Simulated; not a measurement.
This input was run:

```
crystal:
  lattice:
    - [4.8446556324, 0.0, 0.0]
    - [-2.4223278162, 4.1955948503, 0.0]
    - [0.0, 0.0, 7.9130588463]
  atoms:
    - { symbol: Eu, position: [0.0, 0.0, 0.0], spin: 7.66 }
    - { symbol: Mg, position: [0.6666666667, 0.3333333333, 0.6272173469] }
    - { symbol: Mg, position: [0.3333333333, 0.6666666667, 0.3727826531] }
    - { symbol: Bi, position: [0.6666666667, 0.3333333333, 0.2489373421] }
    - { symbol: Bi, position: [0.3333333333, 0.6666666667, 0.7510626579] }
basis:
  ecutwfc: 420
  ecutrho_ratio: 4
kpoints:
  mp_grid: { grid: [6, 6, 4] }
hamiltonian:
  xc: pbe
  hubbard: { sites: [{ species: Eu, l: f, u_eff: 6.0 }] }
scf:
  occupations: { method: gaussian, width: 0.05 }
  lower_state_search: "off"
output:
  forces: true
  stress: true
  eigenvalues: true
  populations: true
  hubbard: { sites: [{ species: Eu, l: f }] }
magnetization:
  spin_polarized: true
elastic:
  mode: relaxed_ion
  stencil: two_point
checkpoint:
  read: start.run
  write: ck
  compress: false
  write_wavefunctions: false
  write_every: 100000
```

Launched with:
```bash
dft run input.yaml --threads 4 --pin off --max-ram 7168MiB --backend cpu --events-out ev --progress --plain --runs-dir out
```

How will the Eu f shell be filled?

Counting eigenvalues over 0.6 as filled, Eu has 7 filled f states (f⁷), 7 up and 0 down; the eigenvalues sum to 7.0.

Spin-orbit coupling is left out, which matters for Bi and Eu. Open shells can settle in several states, and this one need not be the lowest.

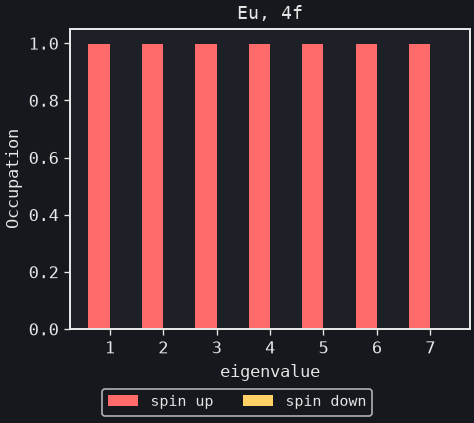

Eigenvalues of the local occupation matrix of the f shell (Löwdin-orthogonalised atomic projectors).

Cost: the PBE+U elastic-constant run behind this (5 atoms in its input) took 3.1 min of wall time on 4 threads of Arm Neoverse V2, with a peak memory of 1.2 GiB. The host was shared, so the time is rough. The program was a development build.
